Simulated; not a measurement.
**NiH (Fm-3m): all-electron equation of state**

The task is an all-electron equation of state, for NiH (Fm-3m).

Program: an electronic-structure code through its Python package. Level of theory: DFT PBEsol, all-electron LAPW. These are calculated values, not measurements.

## Step 1: Starting point

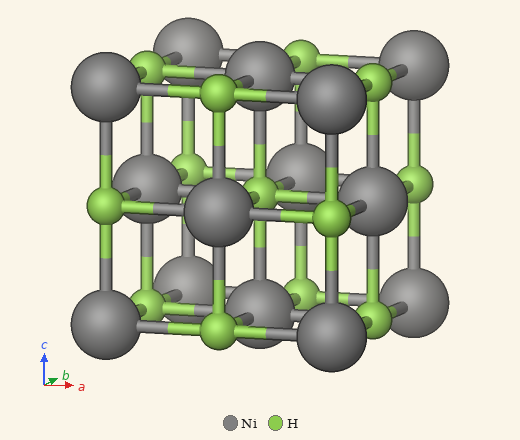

The starting structure, viewed slightly off an axis; nickel grey, hydrogen green. The cell is the conventional one. Atoms on cell faces are repeated.

The script holds or builds the structure itself.

## Step 2: The code

The input, eos_lapw_nih.py:

```python
# -*- coding: utf-8 -*-
"""All-electron equation of state of NiH."""

import dft as az
from ase.eos import EquationOfState
from ase.units import GPa
import numpy as np

vectors0 = np.array([
    [0.0, 1.838671, 1.838671],
    [1.838671, 0.0, 1.838671],
    [1.838671, 1.838671, 0.0],
])
sites = [
    ("Ni", (0.0, 0.0, 0.0), 1.0),
    ("H", (0.5, 0.5, 0.5), 0.0),
]


def on_lattice(cell):
    crystal = az.Crystal(lattice=az.Lattice.of(cell))
    for symbol, position, moment in sites:
        crystal = crystal.atom(symbol, position, moment=moment or None)
    return crystal

volumes, energies = [], []
for scale in np.linspace(0.92, 1.08, 5):
    cell = vectors0 * scale ** (1 / 3)
    calculation = (
        on_lattice(cell).calculation()
        .functional("PBEsol")
        .occupations("Marzari-Vanderbilt", width=0.1)
        .spin("collinear")
        .kpoints(11, 11, 11)
        .pseudopotentials("all_electron", lapw=True)
    )
    r = calculation.run().report
    volumes.append(abs(np.linalg.det(cell)) / len(sites))
    energies.append(r["free_energy_ev"] / len(sites))
    print(f"{scale:.3f} {volumes[-1]:9.4f} A^3/atom {energies[-1]:16.5f} eV/atom  +- {1000 * r['lapw_basis_errors']['total_ev_per_atom']:.2f} meV")
v0, e0, bulk = EquationOfState(volumes, energies, eos="birchmurnaghan").fit()
print(f"V0 = {v0:.4f} A^3/atom, B0 = {bulk / GPa:.1f} GPa")
```

## Step 3: The input behind the calls

The package turns the script's settings into the engine's input (first run):

```yaml
crystal:
  lattice:
    - [0.0, 1.7882708696926501, 1.7882708696926501]
    - [1.7882708696926501, 0.0, 1.7882708696926501]
    - [1.7882708696926501, 1.7882708696926501, 0.0]
  atoms:
    - { symbol: Ni, position: [0.0, 0.0, 0.0], spin: 1.0 }
    - { symbol: H, position: [0.5, 0.5, 0.5] }
kpoints:
  mp_grid:
    grid: [11, 11, 11]
hamiltonian:
  xc: pbesol
  pseudopotentials:
    kind: all_electron
    lapw: {}
magnetization:
  spin_polarized: true
scf:
  occupations:
    method: cold
    width: 0.1
```

## Step 4: The run

Started as:

```bash
$ python eos_lapw_nih.py
```

Standard output:

```text
RunWarning: the starting moments were not kept: the SCF closed with an absolute magnetisation of 7.0e-7 μB, where they sum to 1 μB in size (1 site). That is at most 0.1 of that sum. Measured as dr2_m measures the in/out step, that magnetisation stands 5.6e-14 eV from none, at or under the dr2_threshold of 1.0e-7 eV: it is no larger than a step whose dr2_m would equal this threshold. The system [...]
0.920    5.7187 A^3/atom     -20681.97398 eV/atom  +- 0.08 meV
0.960    5.9674 A^3/atom     -20681.99628 eV/atom  +- 0.08 meV
1.000    6.2160 A^3/atom     -20682.00158 eV/atom  +- 0.08 meV
1.040    6.4647 A^3/atom     -20681.99324 eV/atom  +- 0.08 meV
1.080    6.7133 A^3/atom     -20681.97401 eV/atom  +- 0.08 meV
V0 = 6.1795 A^3/atom, B0 = 224.4 GPa
```

(Warnings from the package without file and line, shortened, repeats left out.)

Run time: 47 s. Hardware: 1 thread of AMD EPYC 9R14 (Zen 4), shared host; peak memory 0.49 GiB.

## Step 5: What changed from run to run

The engine's inputs for some of the other runs:

Run 2, against run 1:

```diff
@@ -3,3 +3,3 @@
-    - [0.0, 1.7882708696926501, 1.7882708696926501]
-    - [1.7882708696926501, 0.0, 1.7882708696926501]
-    - [1.7882708696926501, 1.7882708696926501, 0.0]
+    - [0.0, 1.813821048368512, 1.813821048368512]
+    - [1.813821048368512, 0.0, 1.813821048368512]
+    - [1.813821048368512, 1.813821048368512, 0.0]
```

Run 3, against run 1:

```diff
@@ -3,3 +3,3 @@
-    - [0.0, 1.7882708696926501, 1.7882708696926501]
-    - [1.7882708696926501, 0.0, 1.7882708696926501]
-    - [1.7882708696926501, 1.7882708696926501, 0.0]
+    - [0.0, 1.838671, 1.838671]
+    - [1.838671, 0.0, 1.838671]
+    - [1.838671, 1.838671, 0.0]
```

Run 5, against run 1:

```diff
@@ -3,3 +3,3 @@
-    - [0.0, 1.7882708696926501, 1.7882708696926501]
-    - [1.7882708696926501, 0.0, 1.7882708696926501]
-    - [1.7882708696926501, 1.7882708696926501, 0.0]
+    - [0.0, 1.8864499103111934, 1.8864499103111934]
+    - [1.8864499103111934, 0.0, 1.8864499103111934]
+    - [1.8864499103111934, 1.8864499103111934, 0.0]
```

Lines on the test bed's own set-up are left out of the output.

A comment line of the script is reworded here; the code is as run.

## Step 6: The engine's runs

From the records of these 5 runs:

```csv
run,volume (Å³/atom),energy from run 3 (meV/atom),SCF cycles,CPU time (s)
1,5.719,27.60,13,9.1
2,5.967,5.30,12,8.8
3,6.216,0.00,12,8.9
4,6.465,8.34,13,9.2
5,6.713,27.57,13,9.5
```

Energies are free energies F = E - TS of the smeared occupations. 

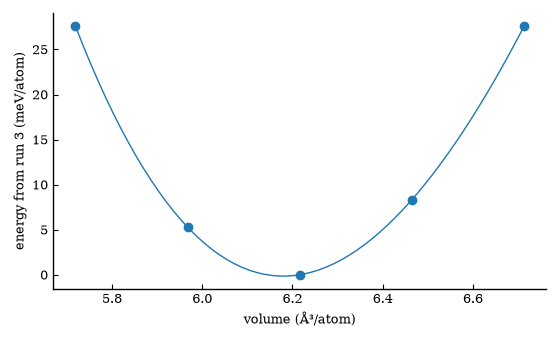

Energy against volume; the line is a third-order Birch-Murnaghan fit.

## Step 7: Results

| quantity | value |
| --- | --- |
| runs compared | 5 |
| range of energy | 27.60 meV/atom |
| lowest point, volume (Å³/atom) | 6.216 |
| equilibrium volume (fit) | 6.18 Å³/atom |
| bulk modulus (fit) | 224 GPa |

**Reading.** A third-order Birch-Murnaghan fit through the 5 points has its minimum at 6.18 Å³ an atom, 0.6 % below the typed cell, with a bulk modulus of 224 GPa and dB/dP = 4.5. From that minimum the energy rises by 27.7 meV an atom on the compressed side and 27.7 meV on the expanded side. All-electron totals depend on functional, relativistic treatment and basis; only differences at equal settings carry meaning. The SCF didn't keep the moments it started from (some shrank, vanished or turned); what is printed is the state reached. The mesh is modest for a metal, so energies can be off by several to tens of meV an atom and pressures by half a GPa or more; differences at equal mesh fare better. The structure comes from a database of computed cells and needn't be a stable or known phase. The starting moments were not kept in at least one run, so it stands on a weaker or other magnetic state than the one typed.
